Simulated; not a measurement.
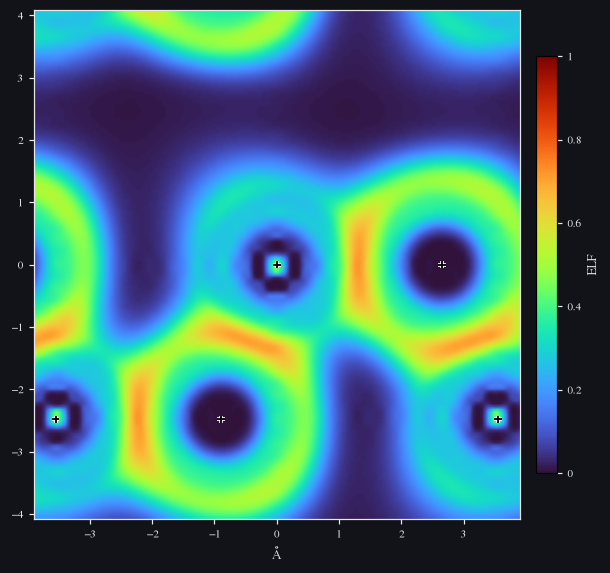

The electron localisation function on a plane through atoms (crosses mark nuclei in the plane).

Computed with an electronic-structure code, DFT PBEsol, scalar-relativistic, plane waves, PAW.

Candidates:
A. YSi, a = 4.28 Å, b = 10.56 Å, c = 3.79 Å, α = 90.00°, β = 90.00°, γ = 90.00°. Space group Cmcm; a structure from a database of computed crystals, not necessarily the ambient phase; changed on purpose from its base cell (biaxial strain in the a-b plane, c and atoms relaxed: +1.0 %).
B. AlNi, a = 2.86 Å, b = 2.86 Å, c = 2.86 Å, α = 90.00°, β = 90.00°, γ = 90.00°. Space group Pm-3m; a structure from a database of computed crystals, not necessarily the ambient phase; computed without spin polarisation.
C. GaSb, a = 4.31 Å, b = 7.10 Å, c = 7.46 Å, α = 90.00°, β = 90.00°, γ = 90.00°. Space group P6₃mc; a structure from a database of computed crystals, not necessarily the ambient phase.

### Which system is this?

Candidate C: GaSb on the (100) plane of the calculation cell, which holds Ga and Sb. Ga–Sb (2.66 Å): the ELF peaks at about 0.70 between the atoms.

Timing: 3 timed runs behind this (PBEsol cell relaxation; inputs of 2 to 8 atoms) took 11 s to 6.7 min of wall time each, on one thread of Arm Neoverse V1 or Arm Neoverse V2. The hosts were shared with other jobs. The program was a development build.
